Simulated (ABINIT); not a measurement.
Al: elastic calculation (part 2 of 2)

Al (Im-3m, 1 atom in the cell); Kohn-Sham DFT of a periodic cell, PBEsol, PseudoDojo NC SR PBEsol v0.4.1 standard, no spin polarisation (ABINIT 10.8.3); cutoff 544.23 eV, 22×22×22 k-mesh, methfessel-paxton of 0.2 eV. The structure derives from a Materials Project entry.

Geometry of the input (Å; fractional positions):
```
-1.6056  1.6056  1.6056
1.6056  -1.6056  1.6056
1.6056  1.6056  -1.6056
Al 0.0000  0.0000  0.0000
```

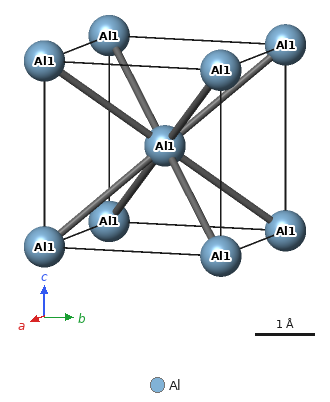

**Figure 1.** The structure (ball-and-stick view of the cell 2 times as large as that of the calculation, set on its symmetry axes, seen slightly off an axis; atoms are numbered from 1 in the order of the input).

**The program's output, continued**
```
 getcut : COMMENT -
  Note that boxcut > 2.2 ; recall that boxcut=Gcut(box)/Gcut(sphere) = 2
  is sufficient for exact treatment of convolution.
  Such a large boxcut is a waste : you could raise ecut
  e.g. ecut=   25.731077 Hartrees makes boxcut=2

--------------------------------------------------------------------------------

 symkchk : k-point set has full space-group symmetry.

 ==>  initialize data related to q vector <==

 The list of irreducible perturbations for this q vector is:
    1)    idir= 1    ipert=   1
    2)    idir= 1    ipert=   4
    3)    idir= 2    ipert=   4
    4)    idir= 3    ipert=   4
    5)    idir= 1    ipert=   5
    6)    idir= 2    ipert=   5
    7)    idir= 3    ipert=   5

================================================================================

 The perturbation idir=   2  ipert=   1 is
 symmetric of a previously calculated perturbation.
 So, its SCF calculation is not needed.

 The perturbation idir=   3  ipert=   1 is
 symmetric of a previously calculated perturbation.
 So, its SCF calculation is not needed.

--------------------------------------------------------------------------------
 Perturbation wavevector (in red.coord.)   0.000000  0.000000  0.000000
 Perturbation : displacement of atom   1   along direction   1
 Found     6 symmetries that leave the perturbation invariant.
 symkpt : the number of k-points, thanks to the symmetries,
 is reduced to  1024 .

--------------------------------------------------------------------------------

--------------------------------------------------------------------------------

 dfpt_looppert : total number of electrons, from k and k+q
  fully or partially occupied states are    3.000000E+00 and    3.000000E+00.
 Initialisation of the first-order wave-functions :
  ireadwf=   0

--- !BeginCycle
iteration_state: {dtset: 2, }
solver: {iscf: 7, nstep: 80, nline: 4, wfoptalg: 0, }
tolerances: {tolvrs: 1.00E-09, }
...

     iter   2DEtotal(Ha)        deltaE(Ha) residm    vres2
-ETOT  1  9.84192478133794E-03 -1.143E+01 3.169E+00 2.043E+01
 ETOT  2  1.45801266530743E-04 -9.696E-03 2.094E-02 2.663E-01
 ETOT  3  1.27038644182065E-06 -1.445E-04 2.059E-04 5.934E-04
 ETOT  4  1.08084069383452E-06 -1.895E-07 5.620E-06 1.857E-06
 ETOT  5  1.08042798929731E-06 -4.127E-10 7.857E-08 7.095E-09
 ETOT  6  1.08042622715132E-06 -1.760E-12 1.587E-09 1.342E-11

 At SCF step    6       vres2   =  1.34E-11 < tolvrs=  1.00E-09 =>converged.
================================================================================

 ----iterations are completed or convergence reached----

 Mean square residual over all n,k,spin=   17.483E-13; max=  15.867E-10

 2DEtotal=    0.1080426227E-05 Ha. Also 2DEtotal=    0.293998953773E-04 eV
    (2DErelax=   -1.1442158876E+01 Ha. 2DEnonrelax=    1.1442159956E+01 Ha)
    (  non-var. 2DEtotal :    1.0714190961E-06 Ha)

--------------------------------------------------------------------------------
 Perturbation wavevector (in red.coord.)   0.000000  0.000000  0.000000
 Found    16 symmetries that leave the perturbation invariant.
 symkpt : the number of k-points, thanks to the symmetries,
 is reduced to   834 .

--------------------------------------------------------------------------------

--------------------------------------------------------------------------------

 dfpt_looppert : total number of electrons, from k and k+q
  fully or partially occupied states are    3.000000E+00 and    3.000000E+00.
 Initialisation of the first-order wave-functions :
  ireadwf=   0

--- !BeginCycle
iteration_state: {dtset: 2, }
solver: {iscf: 7, nstep: 80, nline: 4, wfoptalg: 0, }
tolerances: {tolvrs: 1.00E-09, }
...

     iter   2DEtotal(Ha)        deltaE(Ha) residm    vres2
-ETOT  1  0.25510132485470     -1.454E+00 4.366E+02 2.520E+01
 ETOT  2  0.24868150984832     -6.420E-03 1.099E+00 1.000E+00
 ETOT  3  0.24837992620627     -3.016E-04 6.431E-03 3.146E-03
 ETOT  4  0.24837887122442     -1.055E-06 4.631E-05 1.213E-05
 ETOT  5  0.24837886753407     -3.690E-09 1.230E-05 3.232E-08
 ETOT  6  0.24837886752519     -8.877E-12 3.329E-09 9.065E-11

 At SCF step    6       vres2   =  9.07E-11 < tolvrs=  1.00E-09 =>converged.
================================================================================

 ----iterations are completed or convergence reached----

 Mean square residual over all n,k,spin=   20.072E-13; max=  33.287E-10

 2DEtotal=    0.2483788675E+00 Ha. Also 2DEtotal=    0.675873329957E+01 eV
    (2DErelax=   -1.4608841758E+00 Ha. 2DEnonrelax=    1.7092630433E+00 Ha)
    (  non-var. 2DEtotal :    2.4837887972E-01 Ha)

--------------------------------------------------------------------------------
 Perturbation wavevector (in red.coord.)   0.000000  0.000000  0.000000
 Found    16 symmetries that leave the perturbation invariant.
 symkpt : the number of k-points, thanks to the symmetries,
 is reduced to   834 .

--------------------------------------------------------------------------------

--------------------------------------------------------------------------------

 dfpt_looppert : total number of electrons, from k and k+q
  fully or partially occupied states are    3.000000E+00 and    3.000000E+00.
 Initialisation of the first-order wave-functions :
  ireadwf=   0

--- !BeginCycle
iteration_state: {dtset: 2, }
solver: {iscf: 7, nstep: 80, nline: 4, wfoptalg: 0, }
tolerances: {tolvrs: 1.00E-09, }
...

     iter   2DEtotal(Ha)        deltaE(Ha) residm    vres2
-ETOT  1  0.25510172416943     -1.454E+00 4.246E+02 2.520E+01
 ETOT  2  0.24868164156931     -6.420E-03 5.176E-01 1.000E+00
 ETOT  3  0.24838006380049     -3.016E-04 6.431E-03 3.146E-03
 ETOT  4  0.24837900863822     -1.055E-06 4.631E-05 1.213E-05
 ETOT  5  0.24837900494909     -3.689E-09 1.230E-05 3.234E-08
 ETOT  6  0.24837900494020     -8.887E-12 3.335E-09 9.074E-11

 At SCF step    6       vres2   =  9.07E-11 < tolvrs=  1.00E-09 =>converged.
================================================================================

 ----iterations are completed or convergence reached----

 Mean square residual over all n,k,spin=   16.602E-13; max=  33.345E-10

 2DEtotal=    0.2483790049E+00 Ha. Also 2DEtotal=    0.675873703882E+01 eV
    (2DErelax=   -1.4608840382E+00 Ha. 2DEnonrelax=    1.7092630431E+00 Ha)
    (  non-var. 2DEtotal :    2.4837901719E-01 Ha)

--------------------------------------------------------------------------------
 Perturbation wavevector (in red.coord.)   0.000000  0.000000  0.000000
 Found    16 symmetries that leave the perturbation invariant.
 symkpt : the number of k-points, thanks to the symmetries,
 is reduced to   834 .

--------------------------------------------------------------------------------

--------------------------------------------------------------------------------

 dfpt_looppert : total number of electrons, from k and k+q
  fully or partially occupied states are    3.000000E+00 and    3.000000E+00.
 Initialisation of the first-order wave-functions :
  ireadwf=   0

--- !BeginCycle
iteration_state: {dtset: 2, }
solver: {iscf: 7, nstep: 80, nline: 4, wfoptalg: 0, }
tolerances: {tolvrs: 1.00E-09, }
...

     iter   2DEtotal(Ha)        deltaE(Ha) residm    vres2
-ETOT  1  0.25510170713709     -1.454E+00 4.366E+02 2.520E+01
 ETOT  2  0.24868180804016     -6.420E-03 1.099E+00 1.000E+00
 ETOT  3  0.24838023015459     -3.016E-04 6.431E-03 3.146E-03
 ETOT  4  0.24837917515309     -1.055E-06 4.631E-05 1.213E-05
 ETOT  5  0.24837917146304     -3.690E-09 1.230E-05 3.233E-08
 ETOT  6  0.24837917145415     -8.886E-12 3.330E-09 9.067E-11

 At SCF step    6       vres2   =  9.07E-11 < tolvrs=  1.00E-09 =>converged.
================================================================================

 ----iterations are completed or convergence reached----

 Mean square residual over all n,k,spin=   19.453E-13; max=  33.303E-10

 2DEtotal=    0.2483791715E+00 Ha. Also 2DEtotal=    0.675874156990E+01 eV
    (2DErelax=   -1.4608838718E+00 Ha. 2DEnonrelax=    1.7092630432E+00 Ha)
    (  non-var. 2DEtotal :    2.4837918364E-01 Ha)

--------------------------------------------------------------------------------
 Perturbation wavevector (in red.coord.)   0.000000  0.000000  0.000000
 Found     8 symmetries that leave the perturbation invariant.
 symkpt : the number of k-points, thanks to the symmetries,
 is reduced to  1530 .

--------------------------------------------------------------------------------

--------------------------------------------------------------------------------

 dfpt_looppert : total number of electrons, from k and k+q
  fully or partially occupied states are    3.000000E+00 and    3.000000E+00.
 Initialisation of the first-order wave-functions :
  ireadwf=   0

--- !BeginCycle
iteration_state: {dtset: 2, }
solver: {iscf: 7, nstep: 80, nline: 4, wfoptalg: 0, }
tolerances: {tolvrs: 1.00E-09, }
...

     iter   2DEtotal(Ha)        deltaE(Ha) residm    vres2
-ETOT  1  0.20822840214553     -9.642E-01 3.383E+02 3.066E+01
 ETOT  2  0.18967865036593     -1.855E-02 1.357E+00 4.398E-01
 ETOT  3  0.18940873468302     -2.699E-04 3.276E-02 8.160E-05
 ETOT  4  0.18940870609049     -2.859E-08 3.049E-04 1.605E-07
 ETOT  5  0.18940870605440     -3.609E-11 1.804E-06 1.251E-10

 At SCF step    5       vres2   =  1.25E-10 < tolvrs=  1.00E-09 =>converged.
================================================================================

 ----iterations are completed or convergence reached----

 Mean square residual over all n,k,spin=   58.586E-11; max=  18.042E-07

 2DEtotal=    0.1894087061E+00 Ha. Also 2DEtotal=    0.515407345880E+01 eV
    (2DErelax=   -9.8302174732E-01 Ha. 2DEnonrelax=    1.1724304534E+00 Ha)
    (  non-var. 2DEtotal :    1.8940874276E-01 Ha)

--------------------------------------------------------------------------------
 Perturbation wavevector (in red.coord.)   0.000000  0.000000  0.000000
 Found     8 symmetries that leave the perturbation invariant.
 symkpt : the number of k-points, thanks to the symmetries,
 is reduced to  1530 .

--------------------------------------------------------------------------------

--------------------------------------------------------------------------------

 dfpt_looppert : total number of electrons, from k and k+q
  fully or partially occupied states are    3.000000E+00 and    3.000000E+00.
 Initialisation of the first-order wave-functions :
  ireadwf=   0

--- !BeginCycle
iteration_state: {dtset: 2, }
solver: {iscf: 7, nstep: 80, nline: 4, wfoptalg: 0, }
tolerances: {tolvrs: 1.00E-09, }
...

     iter   2DEtotal(Ha)        deltaE(Ha) residm    vres2
-ETOT  1  0.20822800873807     -9.642E-01 3.383E+02 3.066E+01
 ETOT  2  0.18967861330333     -1.855E-02 1.357E+00 4.398E-01
 ETOT  3  0.18940870063950     -2.699E-04 3.276E-02 8.160E-05
 ETOT  4  0.18940867208123     -2.856E-08 3.049E-04 1.605E-07
 ETOT  5  0.18940867204517     -3.607E-11 1.791E-06 1.252E-10

 At SCF step    5       vres2   =  1.25E-10 < tolvrs=  1.00E-09 =>converged.
================================================================================

 ----iterations are completed or convergence reached----

 Mean square residual over all n,k,spin=   56.421E-11; max=  17.911E-07

 2DEtotal=    0.1894086720E+00 Ha. Also 2DEtotal=    0.515407253336E+01 eV
    (2DErelax=   -9.8302178137E-01 Ha. 2DEnonrelax=    1.1724304534E+00 Ha)
    (  non-var. 2DEtotal :    1.8940870864E-01 Ha)

--------------------------------------------------------------------------------
 Perturbation wavevector (in red.coord.)   0.000000  0.000000  0.000000
 Found     8 symmetries that leave the perturbation invariant.
 symkpt : the number of k-points, thanks to the symmetries,
 is reduced to  1530 .

--------------------------------------------------------------------------------

--------------------------------------------------------------------------------

 dfpt_looppert : total number of electrons, from k and k+q
  fully or partially occupied states are    3.000000E+00 and    3.000000E+00.
 Initialisation of the first-order wave-functions :
  ireadwf=   0

--- !BeginCycle
iteration_state: {dtset: 2, }
solver: {iscf: 7, nstep: 80, nline: 4, wfoptalg: 0, }
tolerances: {tolvrs: 1.00E-09, }
...

     iter   2DEtotal(Ha)        deltaE(Ha) residm    vres2
-ETOT  1  0.20822835615399     -9.642E-01 3.383E+02 3.066E+01
 ETOT  2  0.18967854562587     -1.855E-02 1.357E+00 4.398E-01
 ETOT  3  0.18940863156138     -2.699E-04 3.276E-02 8.160E-05
 ETOT  4  0.18940860285970     -2.870E-08 3.049E-04 1.604E-07
 ETOT  5  0.18940860282364     -3.605E-11 1.417E-06 1.252E-10

 At SCF step    5       vres2   =  1.25E-10 < tolvrs=  1.00E-09 =>converged.
================================================================================

 ----iterations are completed or convergence reached----

 Mean square residual over all n,k,spin=   55.197E-11; max=  14.174E-07

 2DEtotal=    0.1894086028E+00 Ha. Also 2DEtotal=    0.515407064975E+01 eV
    (2DErelax=   -9.8302185058E-01 Ha. 2DEnonrelax=    1.1724304534E+00 Ha)
    (  non-var. 2DEtotal :    1.8940863929E-01 Ha)

================================================================================

 ---- first-order wavefunction calculations are completed ----

 ==> Compute Derivative Database <==

  Dynamical matrix, in cartesian coordinates,
   if specified in the inputs, asr has been imposed
     j1       j2             matrix element
  dir pert dir pert     real part    imaginary part

  Rigid-atom elastic tensor , in cartesian coordinates,
     j1       j2             matrix element
  dir pert dir pert     real part    imaginary part

   1    4   1    4         0.0022231827         0.0000000000
   1    4   2    4         0.0026457025         0.0000000000
   1    4   3    4         0.0026457031         0.0000000000

   2    4   1    4         0.0026457026         0.0000000000
   2    4   2    4         0.0022231839         0.0000000000
   2    4   3    4         0.0026457031         0.0000000000

   3    4   1    4         0.0026457026         0.0000000000
   3    4   2    4         0.0026457025         0.0000000000
   3    4   3    4         0.0022231854         0.0000000000

   1    5   1    5         0.0016953544         0.0000000000

   2    5   2    5         0.0016953541         0.0000000000

   3    5   3    5         0.0016953535         0.0000000000

  Internal strain coupling parameters, in cartesian coordinates,
   zero average net force deriv. has been imposed
     j1       j2             matrix element
  dir pert dir pert     real part    imaginary part

  Phonon wavevector (reduced coordinates) :  0.00000  0.00000  0.00000
 Phonon energies in Hartree :
   0.000000E+00  0.000000E+00  0.000000E+00
 Phonon frequencies in cm-1    :
   0.000000E+00  0.000000E+00  0.000000E+00

== END DATASET(S) ==============================================================
================================================================================

 -outvars: echo values of variables after computation  --------
            acell      5.2551744266E+00  5.2551744266E+00  5.2551744266E+00 Bohr
           etotal1    -2.3165089273E+00
           etotal2     1.8940860282E-01
            fcart1    -0.0000000000E+00 -0.0000000000E+00 -0.0000000000E+00
            fcart2     0.0000000000E+00  0.0000000000E+00  0.0000000000E+00
            rprim     -5.7735026920E-01  5.7735026920E-01  5.7735026920E-01
                       5.7735026920E-01 -5.7735026920E-01  5.7735026920E-01
                       5.7735026920E-01  5.7735026920E-01 -5.7735026920E-01
           strten1     1.6597291272E-06  1.6597291272E-06  1.6597291272E-06
                       0.0000000000E+00  0.0000000000E+00  0.0000000000E+00
           strten2     0.0000000000E+00  0.0000000000E+00  0.0000000000E+00
                       0.0000000000E+00  0.0000000000E+00  0.0000000000E+00
 Calculation completed.
```

**Key numbers**

| quantity | value |
| --- | --- |
| outcome | converged |
| space group (tolerance 0.01 Å) | Im-3m (229) |
| electrons treated | 3 |
| free energy | −63.0354 eV |
| Fermi energy of the self-consistent step | 7.690 eV |
| gap on the k-point mesh | none (metallic) |
| pressure | −0.05 GPa |
| largest force (length of the vector) | under 0.001 eV/Å |
| hardware | 4 threads of Arm Neoverse V2, 24 GiB of memory available, shared host |

**Remarks**

Points of doubt noted for this run: k mesh coarse for metal response.
